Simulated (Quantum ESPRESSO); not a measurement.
**Single-point calculation of TaS2 (part 2 of 2)**

Continued. System: TaS2 (3 atoms in the cell). Method: Kohn-Sham DFT of a periodic cell, PBE, DFT+U, SPMS 1.0 PBE, spin-polarised (Quantum ESPRESSO 7.5); cutoff 707.5 eV, 3×3×2 k-mesh, Gaussian smearing of 0.05 eV, collinear spins. The structure derives from an entry of the Crystallography Open Database.

Geometry of the input (Å; fractional positions):
```
3.3500  0.0000  0.0000
-1.6750  2.9012  0.0000
0.0000  0.0000  5.8600
Ta 0.0000  0.0000  0.0000
S  0.3333  0.6667  0.2500
S  0.6667  0.3333  0.7500
```

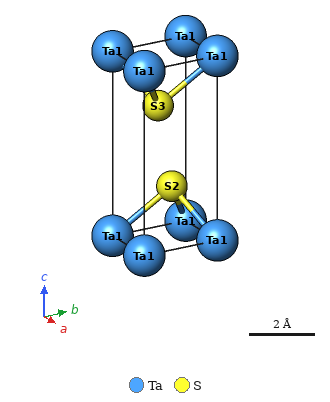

The input geometry (ball-and-stick view of the cell of the calculation, seen slightly off an axis; atoms are numbered from 1 in the order of the input).

**What the program printed, continued**
```
     total energy              =    -174.93127012 Ry
     estimated scf accuracy    <       0.00000495 Ry

     total magnetization       =     1.00 Bohr mag/cell
     absolute magnetization    =     1.27 Bohr mag/cell

     iteration #  9     ecut=    52.00 Ry     beta= 0.30
     Davidson diagonalization with overlap
     ethr =  1.98E-08,  avg # of iterations =  2.0

     Magnetic moment per site  (integrated on atomic sphere of radius R)
     atom   1 (R=0.299)  charge=  9.4637  magn=  0.5764
     atom   2 (R=0.299)  charge=  4.3009  magn= -0.0436
     atom   3 (R=0.299)  charge=  4.3009  magn= -0.0436

     End of self-consistent calculation

     =================== HUBBARD OCCUPATIONS ===================
     ------------------------ ATOM    1 ------------------------
     Tr[ns(  1)] (up, down, total) =   2.42141  1.32545  3.74686
     Atomic magnetic moment for atom   1 =   1.09597
     SPIN  1
     eigenvalues:
       0.414  0.414  0.475  0.559  0.559
     eigenvectors (columns):
      -0.000  0.000  1.000 -0.000  0.000
       0.234  0.326  0.000 -0.912  0.081
       0.326 -0.234  0.000  0.081  0.912
       0.745 -0.533  0.000 -0.035 -0.400
       0.533  0.745  0.000  0.400 -0.035
     occupation matrix ns (before diag.):
       0.475  0.000  0.000  0.000  0.000
       0.000  0.535  0.000 -0.000 -0.053
       0.000  0.000  0.535 -0.053  0.000
       0.000 -0.000 -0.053  0.438 -0.000
       0.000 -0.053  0.000 -0.000  0.438
     SPIN  2
     eigenvalues:
       0.163  0.168  0.168  0.413  0.413
     eigenvectors (columns):
       1.000 -0.000  0.000 -0.000  0.000
       0.000  0.360 -0.525 -0.626 -0.450
      -0.000  0.525  0.360 -0.450  0.626
      -0.000 -0.636 -0.436 -0.372  0.517
      -0.000 -0.436  0.636 -0.517 -0.372
     occupation matrix ns (before diag.):
       0.163  0.000  0.000  0.000  0.000
       0.000  0.314  0.000 -0.000  0.120
       0.000  0.000  0.314  0.120  0.000
       0.000 -0.000  0.120  0.267 -0.000
       0.000  0.120  0.000 -0.000  0.267

     Number of occupied Hubbard levels =    3.7469

 ------ SPIN UP ------------

          k = 0.0000 0.0000 0.0000 (  2443 PWs)   bands (ev):

   -58.5934 -25.2003 -25.1029 -25.1029  -4.5121  -2.3365   3.5367   6.3948
     6.3948   9.3489   9.8481   9.8481   9.9434   9.9434  10.5049  14.7551
    14.7551  15.5825  16.0582  19.4182  19.4182  22.1271

          k = 0.0000 0.0000-0.2858 (  2474 PWs)   bands (ev):

   -58.5934 -25.2005 -25.1029 -25.1029  -4.2549  -2.8347   4.7373   6.4216
     6.4216   7.1240   9.8082   9.8082   9.8251   9.8251  11.4812  15.1653
    15.1653  15.8013  17.6225  19.6024  19.6024  20.2056

          k = 0.0000 0.3849 0.0000 (  2434 PWs)   bands (ev):

   -58.5830 -25.3286 -25.1571 -25.1550  -3.0949  -2.3368   4.4729   5.4292
     5.8016   6.5524   8.0484   8.2758   9.5244  12.1350  12.4214  15.2808
    15.5115  16.9953  17.3038  18.9577  20.6010  20.8034

          k = 0.0000 0.3849-0.2858 (  2432 PWs)   bands (ev):

   -58.5829 -25.3286 -25.1572 -25.1550  -2.9639  -2.4858   4.3408   5.1295
     6.4482   6.4617   8.1560   8.4327   9.3122  12.2341  12.7018  14.8470
    15.0219  16.3643  16.5833  19.2153  21.7494  21.7640

          k = 0.3333 0.5774 0.0000 (  2433 PWs)   bands (ev):

   -58.5788 -25.3095 -25.3095 -25.1355  -2.2043  -2.2043   4.7077   4.9030
     4.9030   6.8126   6.8126   7.4552  11.3420  12.3387  12.3387  14.6829
    14.6829  16.2172  19.8282  19.8282  20.8564  21.2801

          k = 0.3333 0.5774-0.2858 (  2448 PWs)   bands (ev):

   -58.5788 -25.3094 -25.3094 -25.1356  -2.2123  -2.2123   4.8315   4.8315
     5.0153   6.8646   7.0898   7.0898  11.4020  11.6620  11.6620  15.6118
    15.6118  18.1828  18.5753  18.6094  18.6094  21.5118

 ------ SPIN DOWN ----------

          k = 0.0000 0.0000 0.0000 (  2443 PWs)   bands (ev):

   -58.2618 -24.6312 -24.6312 -24.5880  -4.4424  -2.3751   4.0886   6.6439
     6.6439   9.3369   9.8805   9.8805  12.0935  12.1736  12.1736  14.9148
    14.9148  16.0023  16.4478  19.6458  19.6458  22.3024

          k = 0.0000 0.0000-0.2858 (  2474 PWs)   bands (ev):

   -58.2615 -24.6312 -24.6312 -24.5882  -4.1752  -2.8636   5.4586   6.6739
     6.6739   7.1200   9.7440   9.7440  12.1409  12.1409  13.0422  15.3299
    15.3299  16.2575  17.9209  19.8448  19.8449  20.2984

          k = 0.0000 0.3849 0.0000 (  2434 PWs)   bands (ev):

   -58.2534 -24.8535 -24.6824 -24.5431  -3.0745  -2.3305   5.1098   5.7710
     6.0480   6.8877   8.2120   8.5347  11.2193  13.8289  13.9801  15.7862
    15.8215  17.2016  17.7219  19.2450  20.8154  21.1243

          k = 0.0000 0.3849-0.2858 (  2432 PWs)   bands (ev):

   -58.2534 -24.8534 -24.6824 -24.5432  -2.9378  -2.4745   4.8710   5.3368
     6.8004   7.0126   8.2402   8.6939  11.0322  13.9231  13.9246  15.3525
    15.6033  16.7222  16.9314  19.5429  22.0659  22.0941

          k = 0.3333 0.5774 0.0000 (  2433 PWs)   bands (ev):

   -58.2499 -24.8326 -24.8326 -24.5216  -2.2213  -2.2213   5.0860   5.5290
     5.5290   7.0609   7.0609   7.5322  13.1098  13.8408  13.8408  15.0707
    15.0707  16.6684  20.3405  20.3405  21.0147  21.4993

          k = 0.3333 0.5774-0.2858 (  2448 PWs)   bands (ev):

   -58.2499 -24.8326 -24.8326 -24.5216  -2.2247  -2.2247   5.4048   5.4838
     5.4838   6.9385   7.2259   7.2259  13.2211  13.2211  13.2718  15.8599
    15.8599  18.2243  18.9798  19.2219  19.2219  21.6337

     the spin up/dw Fermi energies are    11.3387   10.6460 ev

!    total energy              =    -174.93127201 Ry
     estimated scf accuracy    <       0.00000012 Ry
     smearing contrib. (-TS)   =      -0.00013793 Ry
     internal energy E=F+TS    =    -174.93113408 Ry

     The total energy is F=E-TS. E is the sum of the following terms:
     one-electron contribution =     -63.54541767 Ry
     hartree contribution      =      41.33534813 Ry
     xc contribution           =     -42.32961371 Ry
     ewald contribution        =    -110.70438622 Ry
     Hubbard energy            =       0.31293538 Ry

     total magnetization       =     1.00 Bohr mag/cell
     absolute magnetization    =     1.27 Bohr mag/cell

     convergence has been achieved in   9 iterations

     Forces acting on atoms (cartesian axes, Ry/au):

     atom    1 type  1   force =     0.00000000    0.00000000    0.00000000
     atom    2 type  2   force =     0.00000000    0.00000000    0.03561777
     atom    3 type  2   force =     0.00000000   -0.00000000   -0.03561777

     Total force =     0.050371     Total SCF correction =     0.000372

     Computing stress (Cartesian axis) and pressure

          total   stress  (Ry/bohr**3)                   (kbar)     P=      145.68
   0.00112277   0.00000000   0.00000000          165.17        0.00        0.00
   0.00000000   0.00112277  -0.00000000            0.00      165.17       -0.00
   0.00000000  -0.00000000   0.00072546            0.00       -0.00      106.72

=------------------------------------------------------------------------------=
   JOB DONE.
=------------------------------------------------------------------------------=
```

**File pp_density.out**
```
This program is part of the open-source Quantum ESPRESSO suite
     for quantum simulation of materials; please cite
         "P. Giannozzi et al., J. Phys.:Condens. Matter 21 395502 (2009);
         "P. Giannozzi et al., J. Phys.:Condens. Matter 29 465901 (2017);
         "P. Giannozzi et al., J. Chem. Phys. 152 154105 (2020);
          URL
     in publications or presentations arising from this work. More details at

     ./tmp/pwscf.save/

     IMPORTANT: XC functional enforced from input :
     Exchange-correlation= PBE
                           (   1   4   3   4   0   0   0)
     Any further DFT definition will be discarded
     Please, verify this is what you really want

     G-vector sticks info
     --------------------
     sticks:   dense  smooth     PW     G-vecs:    dense   smooth      PW
     Sum         583     583    163                19509    19509    3189

     Using Slab Decomposition

     Calling punch_plot, plot_num =   0
     Writing data to file  density.dat
     Reading data from file  density.dat

     Writing data to be plotted to file density.cube
     Plot Type: 3D                     Output format: Gaussian cube

=------------------------------------------------------------------------------=
   JOB DONE.
=------------------------------------------------------------------------------=
```

**File pp_spin.out**
```
This program is part of the open-source Quantum ESPRESSO suite
     for quantum simulation of materials; please cite
         "P. Giannozzi et al., J. Phys.:Condens. Matter 21 395502 (2009);
         "P. Giannozzi et al., J. Phys.:Condens. Matter 29 465901 (2017);
         "P. Giannozzi et al., J. Chem. Phys. 152 154105 (2020);
          URL
     in publications or presentations arising from this work. More details at

     ./tmp/pwscf.save/

     IMPORTANT: XC functional enforced from input :
     Exchange-correlation= PBE
                           (   1   4   3   4   0   0   0)
     Any further DFT definition will be discarded
     Please, verify this is what you really want

     G-vector sticks info
     --------------------
     sticks:   dense  smooth     PW     G-vecs:    dense   smooth      PW
     Sum         583     583    163                19509    19509    3189

     Using Slab Decomposition

     Calling punch_plot, plot_num =   6
     Writing data to file  spin.dat
     Reading data from file  spin.dat

     Writing data to be plotted to file spin.cube
     Plot Type: 3D                     Output format: Gaussian cube

=------------------------------------------------------------------------------=
   JOB DONE.
=------------------------------------------------------------------------------=
```

**File pp_elf.out**
```
This program is part of the open-source Quantum ESPRESSO suite
     for quantum simulation of materials; please cite
         "P. Giannozzi et al., J. Phys.:Condens. Matter 21 395502 (2009);
         "P. Giannozzi et al., J. Phys.:Condens. Matter 29 465901 (2017);
         "P. Giannozzi et al., J. Chem. Phys. 152 154105 (2020);
          URL
     in publications or presentations arising from this work. More details at

     ./tmp/pwscf.save/

     IMPORTANT: XC functional enforced from input :
     Exchange-correlation= PBE
                           (   1   4   3   4   0   0   0)
     Any further DFT definition will be discarded
     Please, verify this is what you really want

     G-vector sticks info
     --------------------
     sticks:   dense  smooth     PW     G-vecs:    dense   smooth      PW
     Sum         583     583    163                19509    19509    3189

     Using Slab Decomposition

     Calling punch_plot, plot_num =   8
     Message from routine do_elf_kin:
     elf/kin + US not fully implemented
     Writing data to file  elf.dat
     Reading data from file  elf.dat

     Writing data to be plotted to file elf.cube
     Plot Type: 3D                     Output format: Gaussian cube

=------------------------------------------------------------------------------=
   JOB DONE.
=------------------------------------------------------------------------------=
```

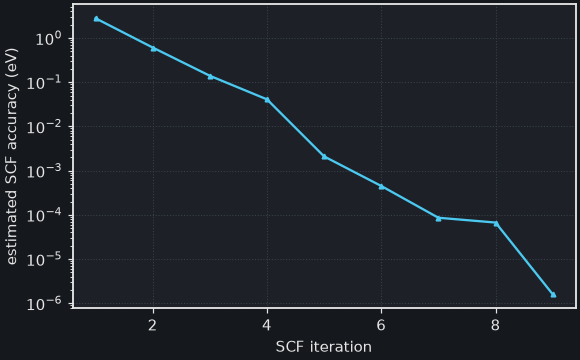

Convergence of the self-consistent field: estimated SCF accuracy against the iteration. The field takes 9 iterations in all.

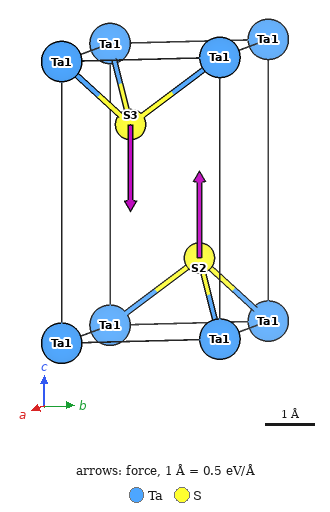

Forces on the atoms as pink arrows (ball-and-stick view of the cell of the calculation, seen slightly off an axis; atoms are numbered from 1 in the order of the input). The largest act on S2, S3 (0.92 eV/Å). 

Timing: the PBE+U single point behind this (3 atoms in its input) needed 11 s on one thread of Intel Xeon Platinum 8488C (Sapphire Rapids). The host was shared with other jobs, which can slow a run.
